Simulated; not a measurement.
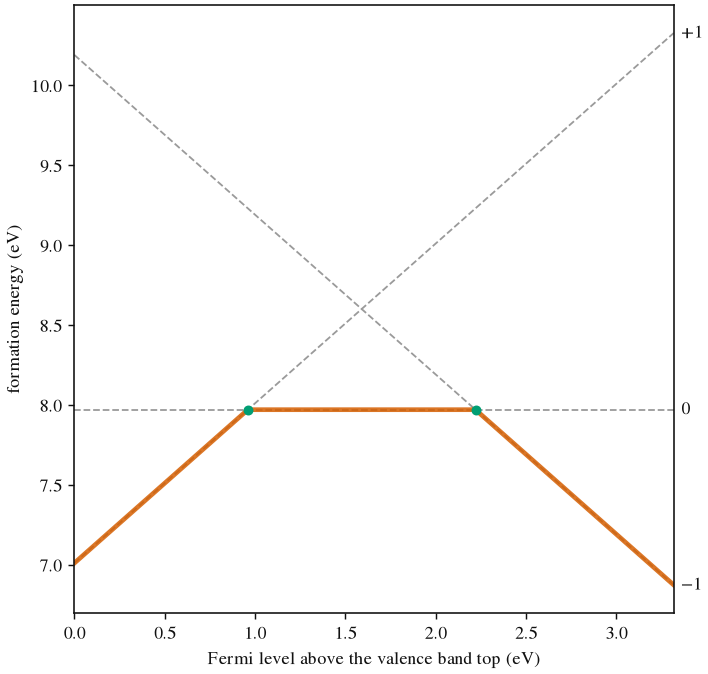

Plotted: formation energy of each charge state against the Fermi level for substitution (removed Zr, added Ru) in ZrO₂. The thick line follows the lowest charge state; the axis spans the host's computed gap.

Cell as given: a = 3.617 Å, b = 3.617 Å, c = 3.617 Å, α = 60.00°, β = 60.00°, γ = 60.00°; 3 atoms.

Computed with an electronic-structure code: charge states of a point defect in a periodic supercell, each relaxed, energies over the elements' standard states with the Fermi level at the host's valence band top, point-charge and potential alignment terms added, no band filling term, levels over that top; plane waves with PAW datasets; energies extrapolated to zero smearing. Level: PBE, allowed.

host atoms in supercell 24; wave cutoff 420 eV; k mesh 2×2×2; occupations Gaussian; smearing width 0.01 eV; k shift (0, 0, 0) (mesh steps); start displacement 0.05 Å; defect kind substitution; removed element Zr; added element Ru; defect place (0, 0, 0) (fraction of the host cell vector); host gap 3.317 eV; static dielectric xx yy zz (48.32, 48.32, 48.32).

### At which Fermi levels does the stable charge change?

The stable charge changes at 0.96 eV (+1/0) and 2.22 eV (0/−1) above the valence band top.

### Which charge is stable in p-type, intrinsic and n-type conditions?

Of the charges run, the lowest is +1 at the valence band top, 0 at mid-gap and −1 at the conduction band bottom, 3.32 eV higher.

Caveats: a crossing between the sampled k points may be missed; charged cell in a neutralising background; coarse k mesh; potential alignment in doubt; random start near the defect, other minima possible; small supercell; starting moments lost.

Wall times with 24 atoms in the input: PBE single point, 0.93 s on 4 threads of Intel Xeon 6975P-C (Granite Rapids); PBE relaxation (3 runs), 2.1 to 3.7 min each on 4 threads of Intel Xeon Platinum 8488C (Sapphire Rapids). Launch command: `dft run input.yaml --threads 4 --pin off --max-ram 10240MiB --backend cpu --events-out ev --progress --plain --runs-dir out`. Each time covers all that its run computed. The machines were shared, so the times are rough. The program was a development build.
